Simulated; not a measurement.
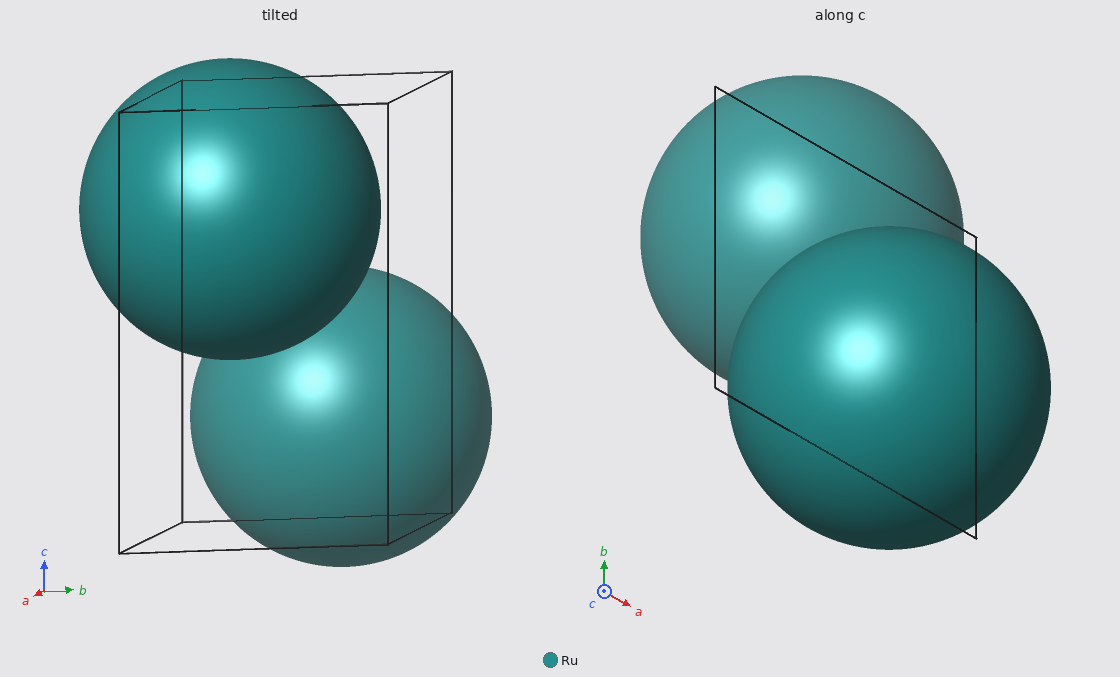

Space-filling drawing of the structure, looking slightly off an axis and along the c axis. The wireframe shows the conventional unit cell.

Ru, hexagonal close-packed (Mg type), space group P6_3/mmc (No. 194), a = 2.720 Å, b = 2.720 Å, c = 4.297 Å, α = 90.00°, β = 90.00°, γ = 120.00°. It goes back to a structure as deposited in the Crystallography Open Database. Earlier steps of the study may have refined or changed the cell and positions. An electronic-structure calculation with the program was run on it.

This one geometry was computed with an electronic-structure code (DFT, plane waves, PAW) at four levels of theory: PBE with spin-orbit coupling, LDA, r2SCAN and PBE.

### Which level gives the highest pressure at this volume, and what does that say about its equilibrium volume?

Highest: PBE with spin-orbit coupling (0.1 GPa) and PBE (0.0 GPa), which points to the largest equilibrium volume. Lowest, with the smallest volume: LDA (-16.5 GPa). Levels within 0.5 GPa of each other can't be told apart.

### How does the band gap change with the level of theory?

All levels give a metal.

### Collect the results in a table.

| level | cutoff (eV) | k-mesh of the run's cell | gap (eV) | pressure (GPa) |
| --- | --- | --- | --- | --- |
| PBE with spin-orbit coupling | 420 | 18×18×10 | metal | 0.1 |
| LDA | 420 | 18×18×10 | metal | -16.5 |
| r2SCAN | 500 | 18×18×10 | metal | -6.5 |
| PBE | 420 | 18×18×10 | metal | 0.0 |

Gaps are taken on the k-mesh, the band path or extra points of each run.

Wall time of the runs with 2 atoms in the input: PBE single point, 48 s; LDA single point, 54 s; r2SCAN single point, 75 s; PBE single point with spin-orbit coupling, 1.7 min. They ran on one thread of AMD EPYC 7R43 (Zen 3). Launch command: `dft run input.yaml --threads 1 --pin off --max-ram 2560MiB --backend cpu --events-out ev --progress --plain --runs-dir out`. Each time covers all that its run computed. The hosts were shared, so the times are rough. The program was a development build.
